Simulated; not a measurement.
Single-point calculation of HfN (part 2 of 2)

HfN (slab, 24 atoms in the cell); DFT PBE+D3(BJ), scalar-relativistic, plane waves, PAW, no spin polarisation; cutoff 420 eV, 3×3×1 k-mesh, Gaussian smearing of 0.1 eV. The structure derives from an entry of the Crystallography Open Database. It belongs to a series of runs on one base structure; here: the slab at its places in the relaxed adsorbed structure.

Geometry of the input (Å; fractional positions):
```
6.3878  0.0000  0.0000
0.0000  6.3878  0.0000
0.0000  0.0000  22.5169
Hf 0.2500  0.2500  0.3553
Hf 0.2500  0.7500  0.3553
Hf 0.7500  0.2500  0.3553
Hf 0.7500  0.7500  0.3553
N  0.5000  0.5000  0.3553
N  0.5000  0.0000  0.3553
N  0.0000  0.5000  0.3553
N  0.0000  0.0000  0.3553
Hf 0.4997  0.4975  0.4543
Hf 0.4997  0.0025  0.4543
Hf 0.0015  0.4988  0.4546
Hf 0.0015  0.0012  0.4546
N  0.7500  0.7500  0.4523
N  0.7512  0.2500  0.4525
N  0.2514  0.7500  0.4526
N  0.2498  0.2500  0.4527
Hf 0.7514  0.7500  0.5486
Hf 0.7533  0.2500  0.5559
Hf 0.2517  0.7500  0.5492
Hf 0.2526  0.2500  0.5562
N  0.0011  -0.0017  0.5568
N  0.0011  0.5016  0.5568
N  0.5024  -0.0035  0.5551
N  0.5024  0.5034  0.5552
```

Output, continued
```
  k-point 1: bands = ["-57.8103", "-57.7876", "-57.7462", "-57.7340", "-57.7253", "-57.7135", "-57.5470", "-57.5173", "-57.2500", "-57.2404", "-57.2309", "-57.2205", "-26.8103", "-26.8000", "-26.7667", "-26.7501", "-26.7311", "-26.7113", "-26.7056", "-26.6775", "-26.6755", "-26.6179", "-26.5820", "-26.5639", "-26.5633", "-26.5480", "-26.4883", "-26.4755", "-26.3783", "-26.3114", "-26.3057", "-26.2511", "-26.2466", "-26.2165", "-26.1774", "-26.1498", "-26.1434", "-26.1366", "-26.1048", "-26.0379",
      "-25.9744", "-25.9530", "-25.9454", "-25.9014", "-25.8952", "-25.8752", "-25.8601", "-25.8348", "-11.5053", "-10.9844", "-10.7299", "-10.5306", "-10.4396", "-10.2105", "-10.1309", "-9.8252", "-9.7762", "-9.7141", "-9.5289", "-9.3746", "-7.7958", "-7.7803", "-7.7779", "-7.7751", "-7.7648", "-7.7537", "-7.7433", "-7.7413", "-7.7225", "-7.7222", "-7.7203", "-7.7090", "-7.7079", "-7.7025", "-7.6990", "-7.6956", "-7.6921", "-7.6918", "-7.6848", "-7.6839",
      "-7.6810", "-7.6806", "-7.6756", "-7.6755", "-7.6711", "-7.6700", "-7.6591", "-7.6589", "-7.6586", "-7.6527", "-7.6506", "-7.6456", "-7.6412", "-7.6274", "-7.6227", "-7.6112", "-7.5931", "-7.5858", "-7.5798", "-7.5772", "-7.5582", "-7.5189", "-7.5102", "-7.5024", "-7.4976", "-7.4820", "-7.4784", "-7.4722", "-7.4669", "-7.4667", "-7.4405", "-7.4377", "-7.4083", "-7.4068", "-7.3862", "-7.3542", "-7.2169", "-7.2104", "-7.1885", "-7.1811",
      "-7.1804", "-7.1746", "-7.1735", "-7.1729", "-7.1617", "-7.1596", "-7.1582", "-7.1554", "-7.1539", "-7.1476", "-7.1457", "-7.1456", "-7.1423", "-7.1400", "-7.1366", "-7.1321", "-7.1286", "-7.1245", "-7.1240", "-7.1144", "-7.1046", "-7.1013", "-7.0941", "-7.0813", "-2.5145", "-2.3382", "-2.2306", "-2.0493", "-1.3880", "-1.1531", "-1.1359", "-1.0624", "-1.0585", "-0.6582", "-0.6366", "-0.5598", "-0.5002", "-0.3766", "-0.3150", "-0.0496",
      "0.1425", "0.1848", "0.2159", "0.3388", "0.3531", "0.3564", "0.4154", "0.4349", "0.5800", "0.6009", "0.7023", "0.7480", "0.7649", "0.7894", "0.9460", "1.1324", "1.2347", "1.3938", "1.5627", "1.6910", "3.4953", "3.5727", "4.1082", "4.5442", "5.0402", "5.0680", "5.5171", "5.5569", "5.7962", "5.8256", "5.8685", "5.9425", "6.1319", "6.1498", "6.3004", "6.4677", "6.5798", "6.8703", "6.8914", "7.3662",
      "7.3797", "7.5321", "7.6385", "7.7157", "7.9435", "8.0045", "8.0909", "8.0933", "8.2647", "8.4159", "8.5772", "8.5992", "8.7305", "8.8561", "8.9750", "8.9944", "9.0699", "9.0734", "9.0802", "9.2237", "9.2369", "9.2824", "9.3061", "9.3893"]
  k-point 2: bands = ["-57.8067", "-57.7917", "-57.7461", "-57.7346", "-57.7247", "-57.7137", "-57.5436", "-57.5202", "-57.2498", "-57.2406", "-57.2308", "-57.2205", "-26.8119", "-26.7975", "-26.7581", "-26.7470", "-26.7272", "-26.7012", "-26.6982", "-26.6764", "-26.6706", "-26.6276", "-26.6232", "-26.6008", "-26.5505", "-26.5450", "-26.4902", "-26.4156", "-26.3889", "-26.3719", "-26.2970", "-26.2239", "-26.2100", "-26.1794", "-26.1785", "-26.1738", "-26.1555", "-26.1252", "-26.1183", "-26.0776",
      "-25.9684", "-25.9506", "-25.9383", "-25.8980", "-25.8915", "-25.8793", "-25.8538", "-25.8453", "-11.5049", "-10.9881", "-10.7226", "-10.5378", "-10.4361", "-10.2094", "-10.1306", "-9.8246", "-9.7764", "-9.7145", "-9.5293", "-9.3747", "-7.7924", "-7.7790", "-7.7753", "-7.7734", "-7.7632", "-7.7573", "-7.7414", "-7.7392", "-7.7261", "-7.7247", "-7.7190", "-7.7094", "-7.7070", "-7.7069", "-7.6959", "-7.6955", "-7.6915", "-7.6904", "-7.6855", "-7.6844",
      "-7.6825", "-7.6797", "-7.6783", "-7.6710", "-7.6704", "-7.6688", "-7.6593", "-7.6591", "-7.6560", "-7.6525", "-7.6523", "-7.6502", "-7.6457", "-7.6414", "-7.6228", "-7.6109", "-7.5928", "-7.5868", "-7.5790", "-7.5775", "-7.5579", "-7.5185", "-7.5068", "-7.4961", "-7.4945", "-7.4825", "-7.4733", "-7.4713", "-7.4654", "-7.4644", "-7.4419", "-7.4411", "-7.4128", "-7.3979", "-7.3828", "-7.3669", "-7.2170", "-7.2103", "-7.1887", "-7.1812",
      "-7.1798", "-7.1745", "-7.1735", "-7.1733", "-7.1620", "-7.1596", "-7.1583", "-7.1559", "-7.1535", "-7.1474", "-7.1456", "-7.1456", "-7.1423", "-7.1399", "-7.1359", "-7.1322", "-7.1284", "-7.1257", "-7.1237", "-7.1142", "-7.1042", "-7.1012", "-7.0949", "-7.0810", "-2.5095", "-2.3413", "-2.2312", "-2.0480", "-1.3918", "-1.1623", "-1.1351", "-1.0749", "-1.0442", "-0.6629", "-0.5996", "-0.5529", "-0.5251", "-0.3747", "-0.3145", "-0.0463",
      "0.1426", "0.1771", "0.2169", "0.3383", "0.3543", "0.3677", "0.4114", "0.4163", "0.5803", "0.5933", "0.7049", "0.7636", "0.7742", "0.8013", "0.9485", "1.1204", "1.2313", "1.3932", "1.5672", "1.6903", "3.4883", "3.5707", "4.1084", "4.5297", "5.0277", "5.0931", "5.5576", "5.5891", "5.7915", "5.8125", "5.8260", "5.9418", "6.1165", "6.1347", "6.3172", "6.3490", "6.6671", "6.8659", "6.8712", "7.2769",
      "7.5223", "7.5761", "7.6024", "7.6791", "7.9441", "8.0577", "8.0988", "8.1141", "8.1845", "8.3456", "8.5953", "8.6095", "8.7809", "8.8727", "8.9682", "9.0187", "9.0528", "9.0812", "9.1661", "9.2087", "9.2204", "9.2441", "9.2744", "9.4091"]
  k-point 4: bands = ["-57.8065", "-57.7915", "-57.7414", "-57.7302", "-57.7294", "-57.7182", "-57.5439", "-57.5205", "-57.2452", "-57.2358", "-57.2353", "-57.2254", "-26.7672", "-26.7631", "-26.7293", "-26.7151", "-26.7112", "-26.6794", "-26.6469", "-26.6167", "-26.6061", "-26.5720", "-26.5672", "-26.5593", "-26.5518", "-26.5348", "-26.4977", "-26.4334", "-26.3944", "-26.3652", "-26.3441", "-26.3213", "-26.3140", "-26.2678", "-26.2506", "-26.1974", "-26.1337", "-26.1097", "-26.1039", "-26.0902",
      "-25.9750", "-25.9542", "-25.9502", "-25.9443", "-25.9173", "-25.8830", "-25.8796", "-25.8716", "-11.2594", "-10.9142", "-10.7698", "-10.7520", "-10.2492", "-10.0415", "-9.9915", "-9.8856", "-9.8846", "-9.6962", "-9.5721", "-9.5693", "-7.7923", "-7.7787", "-7.7750", "-7.7728", "-7.7623", "-7.7568", "-7.7411", "-7.7391", "-7.7259", "-7.7247", "-7.7149", "-7.7094", "-7.7044", "-7.7011", "-7.7007", "-7.6988", "-7.6951", "-7.6914", "-7.6860", "-7.6808",
      "-7.6797", "-7.6769", "-7.6739", "-7.6717", "-7.6673", "-7.6656", "-7.6601", "-7.6566", "-7.6566", "-7.6557", "-7.6557", "-7.6503", "-7.6482", "-7.6461", "-7.6155", "-7.6041", "-7.6037", "-7.5969", "-7.5949", "-7.5588", "-7.5502", "-7.5496", "-7.5070", "-7.4972", "-7.4925", "-7.4828", "-7.4742", "-7.4705", "-7.4658", "-7.4648", "-7.4421", "-7.4415", "-7.4139", "-7.4017", "-7.3828", "-7.3780", "-7.2113", "-7.1949", "-7.1903", "-7.1892",
      "-7.1867", "-7.1734", "-7.1730", "-7.1727", "-7.1673", "-7.1567", "-7.1555", "-7.1550", "-7.1537", "-7.1488", "-7.1486", "-7.1478", "-7.1389", "-7.1383", "-7.1368", "-7.1346", "-7.1298", "-7.1245", "-7.1218", "-7.1109", "-7.1108", "-7.1023", "-7.1013", "-7.0964", "-2.1544", "-2.1509", "-1.8992", "-1.8985", "-1.6825", "-1.3686", "-1.3044", "-1.1537", "-1.0270", "-1.0213", "-0.3635", "-0.3514", "-0.3338", "-0.3056", "-0.2982", "-0.2467",
      "0.0142", "0.0196", "0.0646", "0.1727", "0.2760", "0.3131", "0.3714", "0.3829", "0.4022", "0.5354", "0.6288", "0.8591", "0.8673", "0.9703", "0.9905", "1.0185", "1.1811", "1.3703", "1.3838", "1.6081", "3.4942", "4.5355", "4.5480", "4.6819", "4.9851", "5.2015", "5.3576", "5.7309", "6.0258", "6.0409", "6.1865", "6.3124", "6.4589", "6.5856", "6.7401", "6.7655", "6.7905", "6.8221", "7.0377", "7.0573",
      "7.3491", "7.4384", "7.4780", "7.5662", "7.6009", "7.7212", "7.7413", "7.9764", "8.0583", "8.3762", "8.3952", "8.4113", "8.4203", "8.4715", "8.5535", "8.5807", "8.6186", "8.6785", "8.7148", "8.9742", "9.0941", "9.2687", "9.3052", "9.3406"]
```

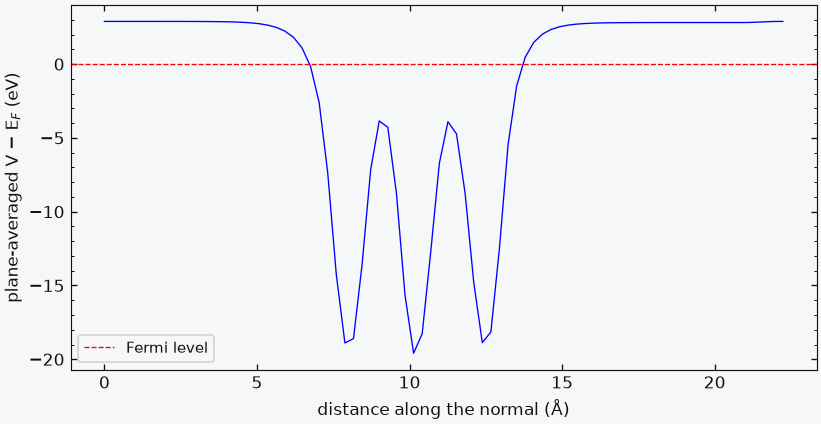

Fig. 1: Plane average of the electrostatic potential energy of an electron across the cell, from the Fermi level. The vacuum level lies 2.82 eV above the Fermi level on the upper side and 2.89 eV on the lower.

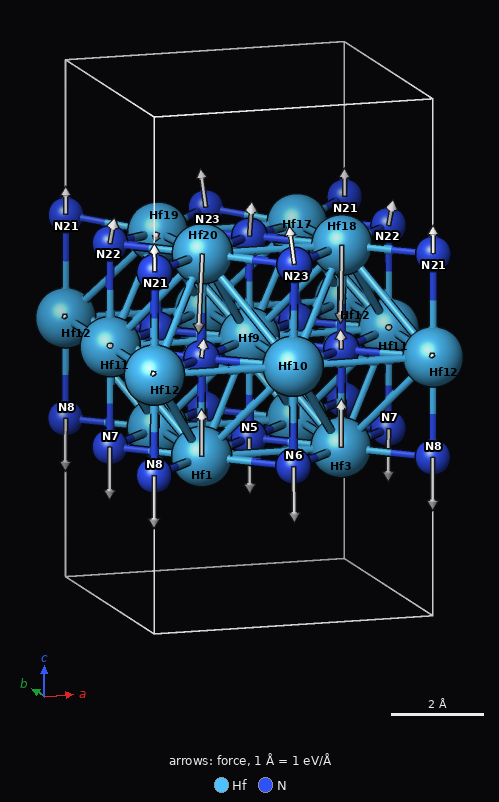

Fig. 2: Forces on the atoms as white arrows (ball-and-stick view of the cell of the calculation, with the vacuum cut short, seen slightly off an axis; atoms are numbered from 1 in the order of the input); the smallest are left out. The largest act on Hf20 (1.81 eV/Å); Hf18 (1.78 eV/Å); Hf2, Hf4 (1.35 eV/Å); N5, N6 (1.29 eV/Å), among others. The geometry is not a stationary point of this energy.

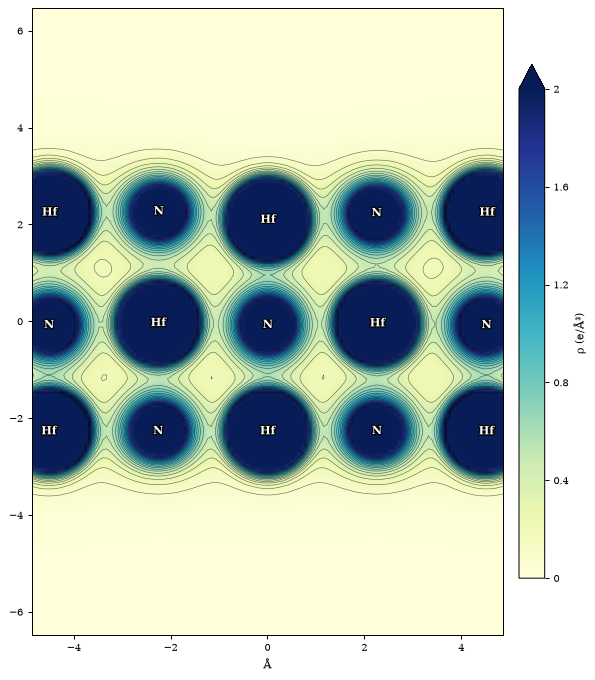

Fig. 3: Valence electron density on the (11̄0) plane of the calculation cell, a cut from vacuum to vacuum. The section cuts through Hf and N sites. Hf–N (2.19 Å): ρ at the midpoint is about 0.61 e/Å³. Hf–Hf (3.11 Å): the density is about 0.21 e/Å³ at the midpoint. Hf–N (2.23 Å): ρ is about 0.57 e/Å³ halfway. Hf–N (2.26 Å): the density is about 0.52 e/Å³ at the midpoint. Hf–N (2.33 Å): ρ at the midpoint is about 0.44 e/Å³. The density dies away to nearly zero in the vacuum. The fields are those of the smooth PAW valence density.

Key numbers

| quantity | value |
| --- | --- |
| outcome | converged |
| electrons treated | 372 |
| free energy | −193302.4578 eV |
| vacuum level above the Fermi level, top face | 2.82 eV |
| vacuum level above the Fermi level, bottom face | 2.89 eV |
| Fermi energy | 5.280 eV |
| gap on the k-point mesh | 0.16 eV |
| vacuum level above the Fermi level (upper face) | 2.82 eV |
| largest force (length of the vector) | 1.809 eV/Å |
| wall time | 40 s (CPU time 2.6 min) |
| peak memory | 3.6 GiB |

Spin–orbit coupling is left out, which matters for Hf.

Hardware used: 4 threads of Arm Neoverse V2. The host was shared with other jobs. The program was a development build.
